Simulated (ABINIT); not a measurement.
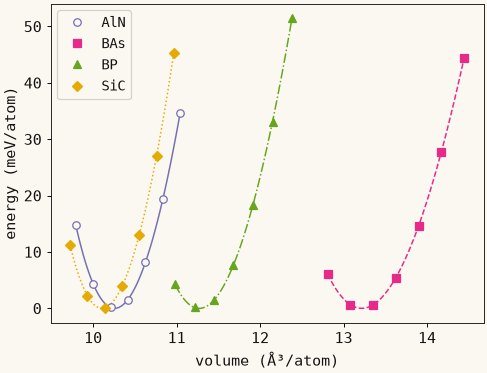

Plotted: energy against volume, with one curve for each compound, for AlN, BAs, BP and SiC (all in space group F-43m (No. 216)).

How it was computed, with ABINIT 10.8.3: plane-wave DFT, no spin polarisation; energies at scaled volumes of the given cell, shape and fractions fixed, counted from the fit's minimum, third-order Birch-Murnaghan fit. Level: BP86 with D3(BJ).

```csv
setting,value
k mesh,10×10×10
occupations,Fermi–Dirac
smearing width,0.05 eV
potentials,JTH PAW PBE v2.0
```

Settings that differ: AlN: wave cutoff 680 eV; BAs: wave cutoff 408 eV; BP: wave cutoff 544 eV; SiC: wave cutoff 544 eV.

Give the values behind the plot as a table.

AlN:
| volume (Å³/atom) | energy (meV/atom) |
| --- | --- |
| 9.79 | 14.77 |
| 10.00 | 4.35 |
| 10.21 | 0.17 |
| 10.42 | 1.55 |
| 10.63 | 8.13 |
| 10.83 | 19.33 |
| 11.04 | 34.64 |

BAs:
| volume (Å³/atom) | energy (meV/atom) |
| --- | --- |
| 12.81 | 6.07 |
| 13.08 | 0.67 |
| 13.35 | 0.62 |
| 13.63 | 5.43 |
| 13.90 | 14.64 |
| 14.17 | 27.73 |
| 14.44 | 44.38 |

BP:
| volume (Å³/atom) | energy (meV/atom) |
| --- | --- |
| 10.98 | 4.27 |
| 11.21 | 0.16 |
| 11.45 | 1.48 |
| 11.68 | 7.70 |
| 11.92 | 18.38 |
| 12.15 | 33.10 |
| 12.38 | 51.46 |

SiC:
| volume (Å³/atom) | energy (meV/atom) |
| --- | --- |
| 9.73 | 11.15 |
| 9.93 | 2.17 |
| 10.14 | 0.08 |
| 10.35 | 4.00 |
| 10.55 | 13.00 |
| 10.76 | 27.02 |
| 10.97 | 45.33 |

Note: pressures at fixed basis lie under the slope of the energies; the cutoff is too low for a sound stress, which is left out (AlN).

Timing: 4 timed runs behind this (BP86+D3(BJ) equation of state; inputs of 2 atoms) needed 57 to 78 s of wall time each, on one thread of Arm Neoverse V1 or Arm Neoverse V2. Launch command: `abinit run.abi > log 2>&1`. The hosts were shared with other jobs, which can slow a run.
